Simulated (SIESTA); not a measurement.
# CoSi2: 7 runs along one coordinate

System: CoSi2 (Fm-3m, 3 atoms in the cell).
Method: Kohn-Sham DFT of a periodic cell, PBE, PseudoDojo 0.4 standard, converted to PSML, spin-polarised (SIESTA 5.4.2).

The 7 runs differ only in the geometry, by an even scaling of the cell at fixed fractional positions. The structure derives from an entry of the Crystallography Open Database.

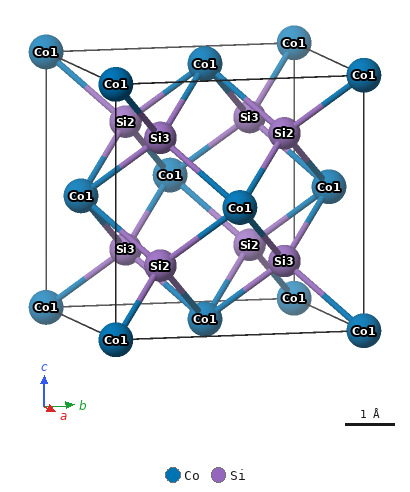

Figure 1. The structure of run 4 (ball-and-stick view of the cell 4 times as large as that of the calculation, set on its symmetry axes, seen slightly off an axis; atoms are numbered from 1 in the order of the input). An atom can appear more than once, as a periodic image.

**Input of run 4**
```
SystemName                      CoSi2
SystemLabel                     CoSi2
NumberOfSpecies                 2
NumberOfAtoms                   3
%block ChemicalSpeciesLabel
  1  27 Co
  2  14 Si
%endblock ChemicalSpeciesLabel

LatticeConstant                 1.0 Ang
%block LatticeVectors
     0.0000000000     2.6780000000     2.6780000000
     2.6780000000     0.0000000000     2.6780000000
     2.6780000000     2.6780000000     0.0000000000
%endblock LatticeVectors
AtomicCoordinatesFormat         Fractional
%block AtomicCoordinatesAndAtomicSpecies
     0.0000000000     0.0000000000     0.0000000000  1  Co
     0.7500000000     0.7500000000     0.7500000000  2  Si
     0.2500000000     0.2500000000     0.2500000000  2  Si
%endblock AtomicCoordinatesAndAtomicSpecies

%block kgrid.MonkhorstPack
    9   0   0  0.0
    0   9   0  0.0
    0   0   9  0.0
%endblock kgrid.MonkhorstPack
XC.Functional                   GGA
XC.Authors                      PBE
PAO.BasisSize                   DZP
PAO.EnergyShift                 0.003 Ry
Mesh.Cutoff                     800 Ry
Spin                            polarized
%block DM.InitSpin
    1   2.000
    2   0.000
    3   0.000
%endblock DM.InitSpin
OccupationFunction              FD
ElectronicTemperature           0.05 eV
MaxSCFIterations                200
SCF.MustConverge                false
SCF.Mixer.Method                Pulay
SCF.Mixer.Weight                0.1
SCF.Mixer.History               10
SCF.DM.Tolerance                5.0e-05
SCF.H.Tolerance                 1.0e-03 eV
WriteForces                     true
Charge.Mulliken                 end
Charge.Hirshfeld                end
Charge.Voronoi                  end
SaveRho                         true
SaveElectrostaticPotential      true
%block PAO.Basis
  Co 5
  n=3 0 2
    2.527 0.000
  n=4 0 2
    7.356 0.000
  n=3 1 2
    2.822 0.000
  n=4 1 1
    7.356
  n=3 2 2
    4.649 0.000
%endblock PAO.Basis
```

Command:
```bash
siesta < CoSi2.fdf > CoSi2.out 2>&1
```

Run 5 has the same physical settings and fractional positions; its lattice vectors (Å) are:
```
   0.000000    2.695736    2.695736
   2.695736    0.000000    2.695736
   2.695736    2.695736    0.000000
```

**Results, with one run withheld**

```tsv
run	volume per atom (Å³)	free energy per atom, from the lowest run given (meV)	pressure (GPa)
1	12.036	38.01	15.00
2	12.292	18.05	10.08
3	12.548	5.54	5.56
4	12.804	0.00	1.45
5	13.060	?	?
6	13.316	6.53	−5.25
7	13.572	17.27	−8.08
```

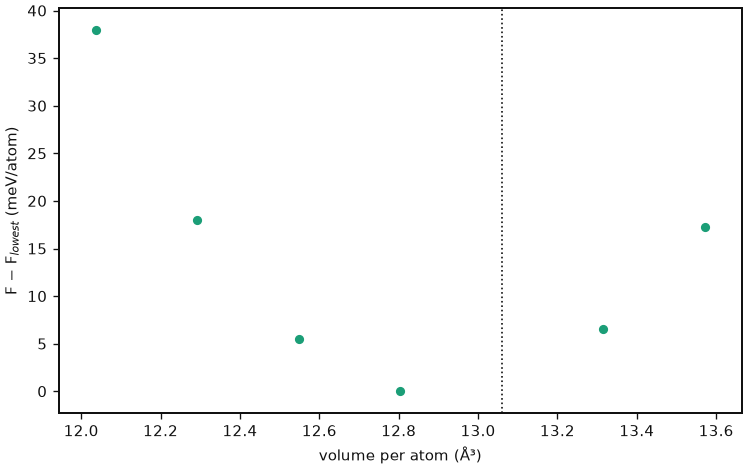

Figure 2. Free energy per atom of the runs given; the dotted line marks run 5.

What should run 5 give?

A cubic polynomial in V^(−2/3) (the Birch–Murnaghan form), fitted to the 6 runs given, misses them by at most 0.07 meV per atom. With x = V^(−2/3) − 0.18330 Å⁻², it reads F = 0.77314 + 1584 x + 5.0776e+05 x² + 1.0385e+06 x³ (meV per atom). At run 5 it gives 0.54 meV per atom, and the run itself gives 0.62. The slope of the fit gives a pressure −dF/dV of −2.09 GPa there, and the run prints −2.05 GPa. The fit has its minimum at 12.908 Å³ per atom, where V d²F/dV² gives 183 GPa: the bulk modulus at this level, since symmetry fixes the shape and the positions.

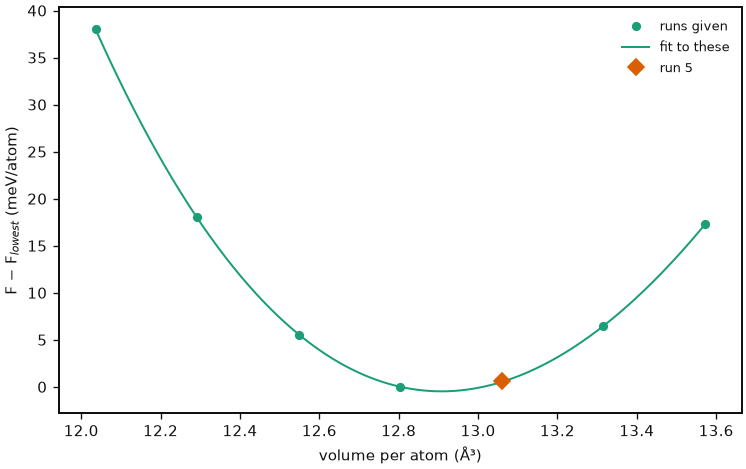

Figure 3. The fit and the withheld run.

**Some lines of the output (run 5)**
```
[...]
outcell: Cell volume (Ang**3)        :     39.1798
stepf: Fermi-Dirac step function
siesta: Etot    =     -4392.252718
siesta: FreeEng =     -4392.268735
        iscf     Eharris(eV)        E_KS(eV)     FreeEng(eV)     dDmax    Ef(eV) dHmax(eV)
siesta: E_KS(eV) =            -4395.4045
siesta: E_KS - E_eggbox =     -4395.4045
siesta: Etot    =     -4395.404533
siesta: FreeEng =     -4395.414974
siesta:         Fermi =      -6.087256
siesta: Cell volume =         39.179770 Ang**3
    Orbital volume contribution        =           3.131598 eV
```

Notes: Points of doubt noted for this run: mulliken charges mean little with such far-reaching orbitals. With a small basis of atomic orbitals these values can differ much from converged plane-wave results.

Time and hardware: 7 timed runs behind this (PBE single point; inputs of 3 atoms) took 3.8 to 4.7 min of wall time each (median 4.1 min), on one thread of Arm Neoverse V1. The hosts were shared with other jobs, which can slow a run.
